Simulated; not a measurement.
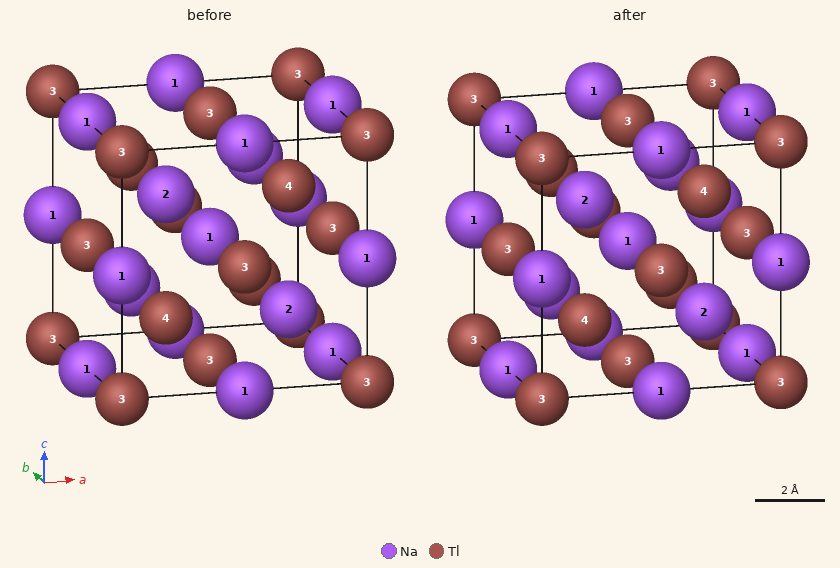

Left: a symmetric starting cell of NaTl. Right: the same structure after one change, at the same scale. A spheres-only model of the conventional cell (4 times the calculation's cell), seen slightly off an axis. Lengths and directions refer to the drawn axes.

Level of theory: DFT PBEsol, scalar-relativistic, plane waves, PAW. (plane-wave cutoff 420 eV; k-point mesh 10 × 10 × 10; occupations gaussian; smearing width 0.1 eV; no spin polarisation)

What was changed?

Answer. All lengths are scaled by −2.6 % (volume −7.7 %), the atoms keeping their fractional coordinates. No relaxation follows. The starting cell wasn't computed here and needn't be at equilibrium, so pressure and forces aren't due to the change alone.

How do the computed properties respond?

Answer. Some distances before and after: Na–Tl 3.235 → 3.150 Å, Na–Na 3.235 → 3.150 Å, Tl–Tl 3.235 → 3.150 Å. The space group stays Fd-3m (No. 227). The pressure is 2.3 GPa (not all of it need come from the change, since the unchanged cell can be under pressure at this level too). All forces vanish by symmetry.

The PBEsol single point behind this (4 atoms in its input) took 14 s on one thread (processor not recorded). The program was a development build.
